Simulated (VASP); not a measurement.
Consider Sr₃SnO.

```
Sn Sr O
1.0
     5.12000    0.00000    0.00000
     0.00000    5.12000    0.00000
     0.00000    0.00000    5.12000
Sn Sr O
1 3 1
Direct
  0.99944 0.00305 0.98282
  0.50810 0.50571 0.99869
  0.50033 0.99340 0.49873
  0.00070 0.49663 0.50116
  0.50395 0.50522 0.50031
```

Space group P1; changed on purpose from its base cell (atoms moved at random by about 0.05 A).

Theory: Kohn-Sham DFT of a periodic cell, PBE, VASP PAW PBE potentials, recommended (VASP).

Predict the valence pseudo-density and electron localisation function between the atoms.

Answer. Sr–Sn (3.53 Å): the density is about 0.12 e/Å³ at the midpoint; the ELF peaks at about 0.60 in the valence shell of Sn, 1.5 Å from its nucleus, and drops to about 0.10 between the two atoms.
Sr–O (2.54 Å): ρ at the midpoint is about 0.25 e/Å³; the ELF is about 0.10 at the midpoint (an ionic contact with no shared pair).

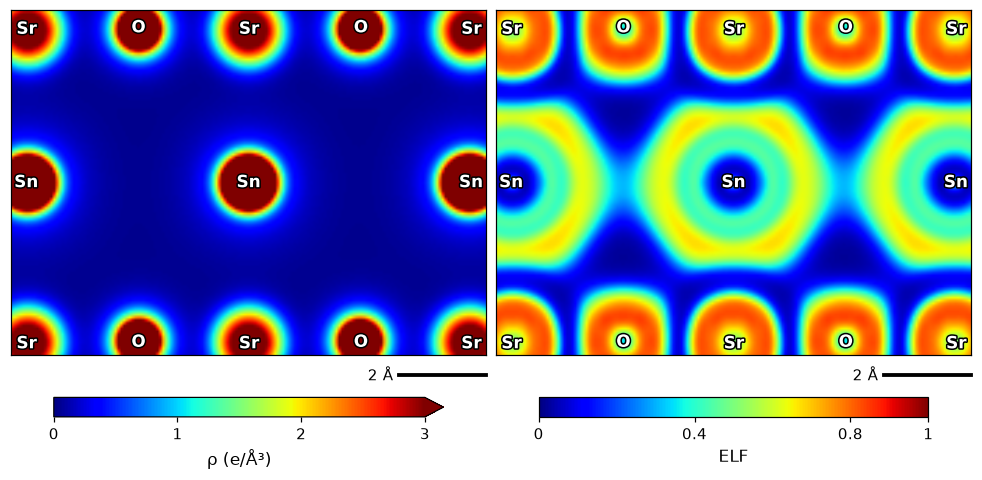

Computed valence pseudo-density and electron localisation function on the (011) plane of the conventional cell, in this order. 

The density is the valence pseudo-density of a PAW calculation; it isn't the true density close to the nuclei.

The PBE single point behind this (5 atoms in its input) needed 3.4 min of wall time on one MPI rank of AMD EPYC 9R45 (Zen 5). Launch command: `mpirun -np 1 vasp_std > vasp.out`. The host was shared with other jobs.
